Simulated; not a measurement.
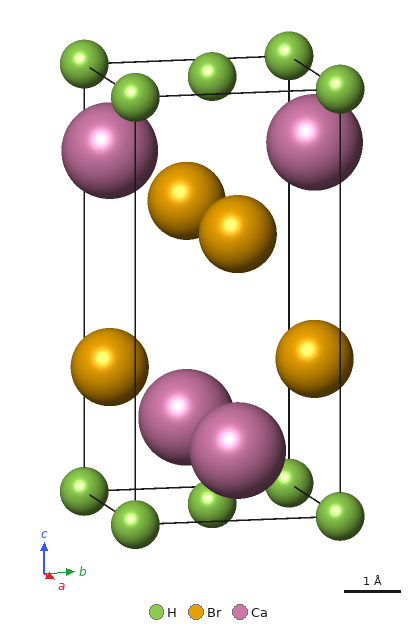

A spheres-only rendering, viewed slightly off an axis. Atoms at the boundary of the unit cell (the box) are drawn once for each face, edge or corner they touch.

CaHBr, a = 3.852 Å, b = 3.834 Å, c = 7.867 Å, α = 90.00°, β = 90.00°, γ = 90.00°. Strictly the space group is Pmmn (No. 59, within 0.01 Å). It is a distorted form of a primitive tetragonal structure, space group P4/nmm (No. 129) within 0.25 Å: PbFCl type. Origin of the cell: a structure based on an entry of the Crystallography Open Database. The cell was then strained or its atoms displaced on purpose. It was the input of a calculation with the program.

This one geometry was computed with an electronic-structure code (DFT, plane waves, PAW) at three levels of theory: PBE, HSE06 and r2SCAN.

How does the band gap change with the level of theory?

Answer. PBE: a gap of 3.89 eV, direct; r2SCAN: a gap of 4.44 eV, direct; HSE06: a gap of 5.18 eV, direct.

Collect the results in a table.

Answer.
| level | cutoff (eV) | k-mesh of the run's cell | gap (eV) | pressure (GPa) |
| --- | --- | --- | --- | --- |
| PBE | 420 | 6×6×4 | 3.89 | 1.2 |
| HSE06 | 420 | 4×4×2 | 5.18 | 0.8 |
| r2SCAN | 500 | 6×6×4 | 4.44 | 0.5 |

Gaps are taken on the k-mesh, the band path or extra points of each run.

Wall-clock times with 6 atoms in the input: PBE single point, 3.2 s; r2SCAN single point, 6.7 s; HSE06 single point, 33 s. They ran on 4 threads of Arm Neoverse V1. The times give a sense of scale, and aren't a controlled comparison. The hosts were shared with other jobs. The program was a development build.
